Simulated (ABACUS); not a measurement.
# A series of single points on Sc

System: Sc (P-1, 1 atom in the cell).
Method: Kohn-Sham DFT of a periodic cell, PBE, PseudoDojo NC SR 0.4.1 PBE standard, no spin polarisation (ABACUS 3.10.1).

The 7 runs differ only in the geometry, by an even scaling of the cell at fixed fractional positions. The structure derives from a Materials Project entry.

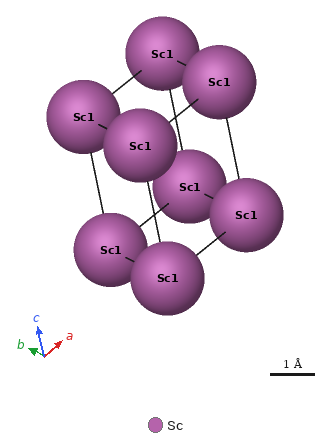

Figure 1. The structure of run 4 (spheres-only view of the cell of the calculation, seen slightly off an axis; atoms are numbered from 1 in the order of the input).

**Input file of run 4**
```
INPUT_PARAMETERS
suffix              Sc
calculation         scf
basis_type          pw
pseudo_dir          ./
symmetry            1
dft_functional      pbe
ecutwfc             79
pseudo_rcut         10
nspin               1
nbands              10
ks_solver           dav
smearing_method     fd
smearing_sigma      0.00367493
scf_thr             1e-08
scf_nmax            100
mixing_type         broyden
mixing_beta         0.7
cal_force           1
cal_stress          1
kpar                4
```

**File STRU of run 4**
```
ATOMIC_SPECIES
Sc 44.9559 Sc.upf

LATTICE_CONSTANT
1.8897261246

LATTICE_VECTORS
3.2019616822 0.0000000000 0.0000000000
1.5021078373 2.8441406042 0.0000000000
1.5489936237 0.9264468030 2.6741812389

ATOMIC_POSITIONS
Direct

Sc
0.0
1
0.0000000000 0.0000000000 0.0000000000 1 1 1
```

**File KPT of run 4**
```
K_POINTS
0
Gamma
10 10 10 0 0 0
```

Command:
```bash
OMP_NUM_THREADS=1 mpirun -np 4 abacus > log
```

Lattice vectors (Å) and fractional positions of run 4:
```
   3.201962    0.000000    0.000000
   1.502108    2.844141    0.000000
   1.548994    0.926447    2.674181
Sc  0.000000  0.000000  0.000000
```

Run 6 differs from it as follows:
```diff
-3.2019616822 0.0000000000 0.0000000000
-1.5021078373 2.8441406042 0.0000000000
-1.5489936237 0.9264468030 2.6741812389
+3.2440975890 0.0000000000 0.0000000000
+1.5218746809 2.8815677989 0.0000000000
+1.5693774563 0.9386382906 2.7093718697
```

**Results, with one run withheld**

```csv
run,volume per atom (Å³),"free energy per atom, from the lowest run given (meV)",pressure (GPa)
1,22.892,23.74,4.37
2,23.379,12.39,3.07
3,23.866,4.85,1.87
4,24.353,0.81,0.76
5,24.840,0.00,−0.26
6,25.327,?,?
7,25.815,7.10,−2.07
```

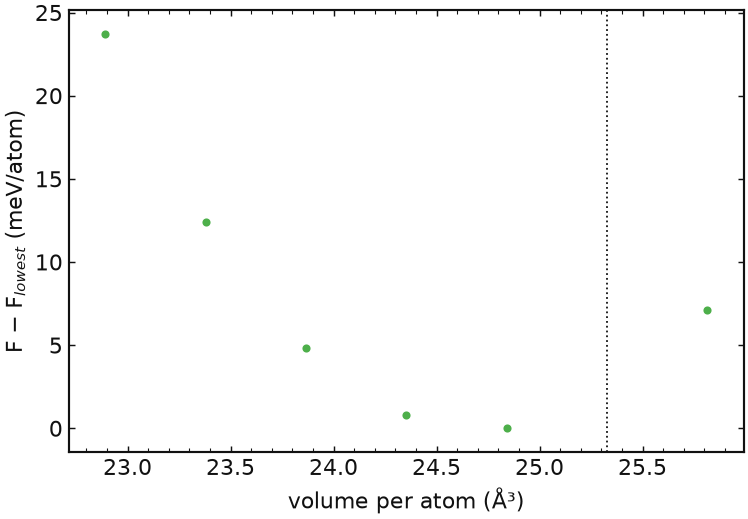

Figure 2. Free energy per atom of the runs given; the dotted line marks run 6.

Estimate the energy of run 6 from the others.

A cubic polynomial in V^(−2/3) (the Birch–Murnaghan form), fitted to the 6 runs given, misses them by under 0.01 meV per atom. With x = V^(−2/3) − 0.11966 Å⁻², it reads F = 2.0174 + 2293.4 x + 6.2094e+05 x² − 2.3477e+06 x³ (meV per atom). At run 6 it gives 2.17 meV per atom, and the run itself gives 2.17. The slope of the fit gives a pressure −dF/dV of −1.18 GPa there, and the run prints −1.20 GPa. The fit has its minimum at 24.723 Å³ per atom, where V d²F/dV² gives 50.7 GPa. Cell shape and fractional positions are held, so this is the stiffness under even scaling; the relaxed bulk modulus wasn't computed.

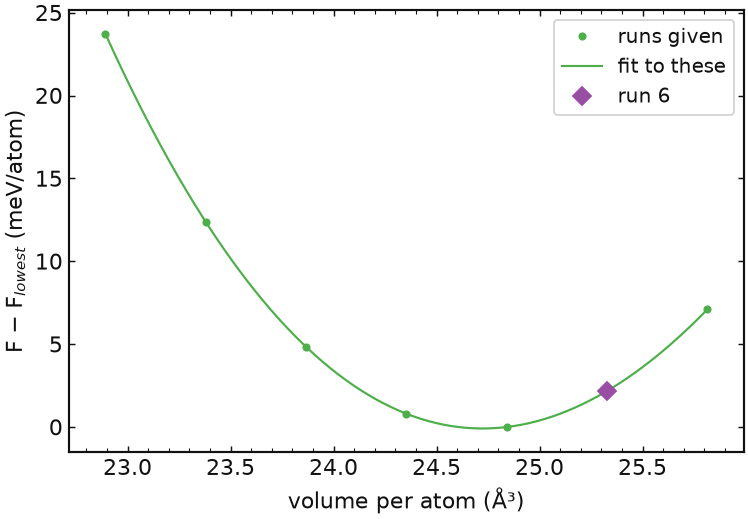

Figure 3. The fit and the withheld run.

**Some lines of the output (run 6)**
```
[...]
                          Volume (Bohr^3) = 170.918
                             Volume (A^3) = 25.3274
 E_Fermi        0.6768503658         9.2090216689
 E_Fermi        0.6574384774         8.9449093766
 E_Fermi        0.6616270315         9.0018975793
 E_Fermi        0.6607666066         8.9901908983
 E_Fermi        0.6608352411         8.9911247181
 E_KS(sigma->0) -96.7847233438       -1316.8237168290
 E_Fermi        0.6608437151         8.9912400132
 final etot is -1316.833032 eV
 EFERMI = 8.9912400132 eV
 TOTAL-PRESSURE: -11.968450 KBAR
 !FINAL_ETOT_IS -1316.8330319598010192 eV
```

Time and hardware: 7 timed runs behind this (PBE equation of state) took 30 s of wall time each, on 4 MPI ranks of Intel Xeon Platinum 8488C (Sapphire Rapids). The hosts were shared, so the times are rough.
